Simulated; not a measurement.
```cif
data_structure
_symmetry_space_group_name_H-M 'P 1'
_symmetry_Int_Tables_number 1
_cell_length_a 3.2070
_cell_length_b 5.5548
_cell_length_c 13.5034
_cell_angle_alpha 90.000
_cell_angle_beta 92.269
_cell_angle_gamma 90.000
_cell_volume 240.37
loop_
_atom_site_label
_atom_site_type_symbol
_atom_site_fract_x
_atom_site_fract_y
_atom_site_fract_z
_atom_site_occupancy
W1 W 0.04167 0.08333 0.75000 1
W2 W 0.54167 0.58333 0.75000 1
W3 W 0.95833 0.08333 0.25000 1
W4 W 0.45833 0.58333 0.25000 1
Se1 Se 0.56233 0.25000 0.87401 1
Se2 Se 0.06233 0.75000 0.87401 1
Se3 Se 0.47900 0.25000 0.37401 1
Se4 Se 0.97900 0.75000 0.37401 1
Se5 Se 0.43767 0.25000 0.12599 1
Se6 Se 0.93767 0.75000 0.12599 1
Se7 Se 0.52100 0.25000 0.62599 1
Se8 Se 0.02100 0.75000 0.62599 1
```

Space group C2; a point of a scan over the structure, not its minimum; a cell that goes back to a database of computed crystals (as listed there, or changed since), not necessarily the ambient phase; PAW files of the earlier set (soft_1).

Level of theory: DFT LDA+D3(BJ), scalar-relativistic, plane waves, PAW.

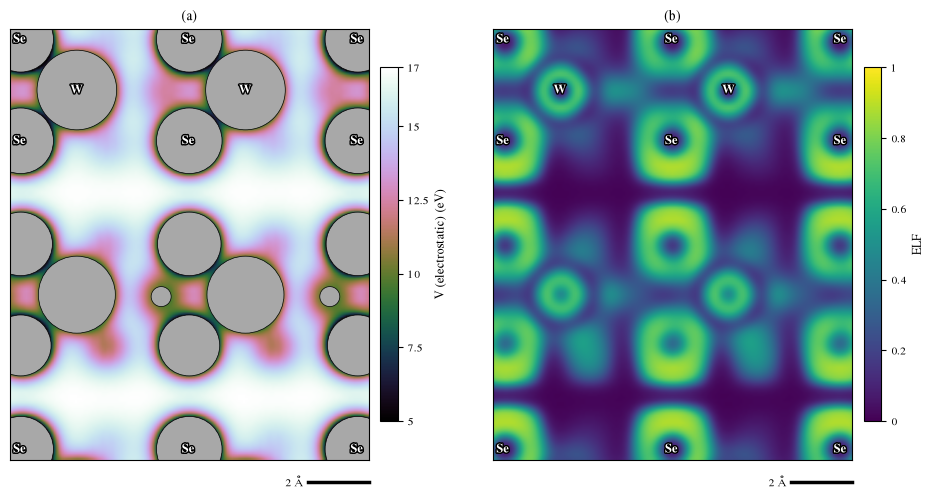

WSe2. (a) electrostatic potential (local pseudopotential plus Hartree) felt by an electron; (b) ELF on the (100) plane of the conventional cell. Grey discs cover the atomic cores in the potential map.

In a PAW calculation such maps are meaningful between the atoms, not at the nuclei.

> Read the bonding off the picture.

Atoms in the plane: W and Se.
Atoms just off the plane (W, 0.3 Å away and Se, 0.3 Å away) can leave unmarked features too.
W–Se (2.50 Å): the ELF is about 0.50 at the midpoint.
The features right at W lie inside the PAW spheres, where the map follows smoothed inner orbitals and isn't to be read closely.
Outside the cores the potential energy rises away from the atoms and is highest about 2.3 Å from the nearest atoms; its zero is arbitrary.

> Does the calculation make it a metal, or give it a gap?

It is gapped, with a Kohn–Sham gap of 1.1 eV on the k-point mesh, an upper bound to the gap of this method.

The LDA+D3(BJ) single point behind this (6 atoms in its input) took 51 s of wall time on 2 threads of Arm Neoverse N1, with a peak memory of 0.56 GiB. Command: `dft run input.yaml --threads 2 --pin off --max-ram 4096MiB --backend cpu --events-out ev --progress --plain --runs-dir out`. The host was shared, so the time is rough. The program was a development build.
